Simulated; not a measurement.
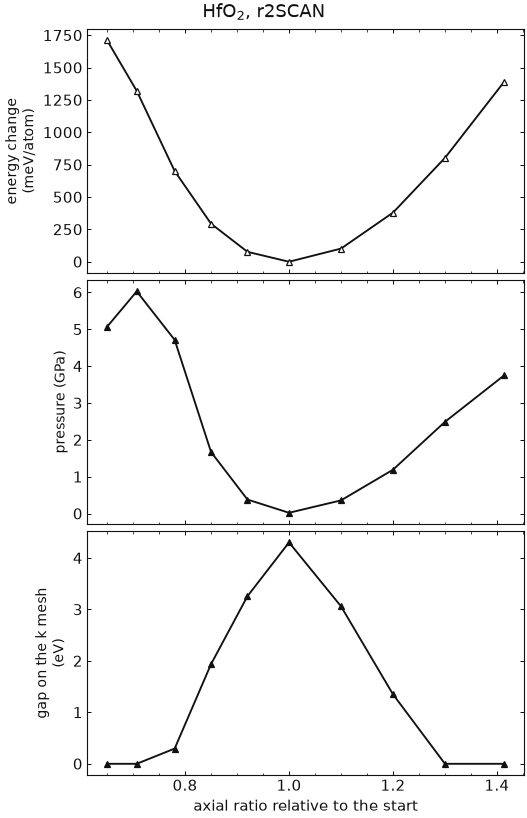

Plotted: energy change, pressure and gap on the k mesh against relative axial ratio for HfO₂, space group Fm-3m (No. 225).

Structure:
```yaml
crystal:
  lattice:
    - [0.00000, 2.52916, 2.52916]
    - [2.52916, 0.00000, 2.52916]
    - [2.52916, 2.52916, 0.00000]
  atoms:
    - { symbol: Hf, position: [0.00000, 0.00000, 0.00000] }
    - { symbol: O, position: [0.25000, 0.25000, 0.25000] }
    - { symbol: O, position: [0.75000, 0.75000, 0.75000] }
```

Method: deformation of a crystal at fixed volume, lengths along the axis scaled against those across it, fractional coordinates fixed, by plane-wave density functional theory with PAW datasets, free energies less that of the undisturbed cell, pressure positive in compression; scalar-relativistic. Level: r2SCAN, no spin polarisation.

```json
{"setting": "wave cutoff", "value": "500 eV"}
{"setting": "k mesh", "value": "8×8×8"}
{"setting": "occupations", "value": "Gaussian"}
{"setting": "smearing width", "value": "0.05 eV"}
{"setting": "k shift", "value": "(0, 0, 0) (mesh steps)"}
{"setting": "start", "value": "relaxed"}
{"setting": "path", "value": "tetragonal"}
{"setting": "axis direction", "value": "(0, 0, 1) (Cartesian unit vector)"}
```

### Where does the curve of the energy change have its lowest point?

The lowest computed point is at relative axial ratio 1.000 (0 meV/atom), in a single well.

### Read off the course of the pressure.

It goes from 5.069 GPa at relative axial ratio 0.650 to 3.752 GPa at 1.414, not monotonically, with a high of 6.029 GPa at 0.707 and a low of 0.023 GPa at 1.000.

### What happens to the gap?

It is closed at 4 of the 10 points and is largest, 4.303 eV, at 1.000.

Limits of the calculation: gap closes along the scan on a mesh chosen for the insulator.

Time and hardware: 10 of the runs behind this (r2SCAN single point; inputs of 3 atoms) took 6.4 to 12 s of wall time each (median 8.8 s), on one thread of Intel Xeon Platinum 8259CL (Skylake/Cascade Lake). Launch command: `dft run input.yaml --threads 1 --pin off --max-ram 2560MiB --backend cpu --events-out ev --progress --plain --runs-dir out`. The hosts were shared, and the program was a development build.
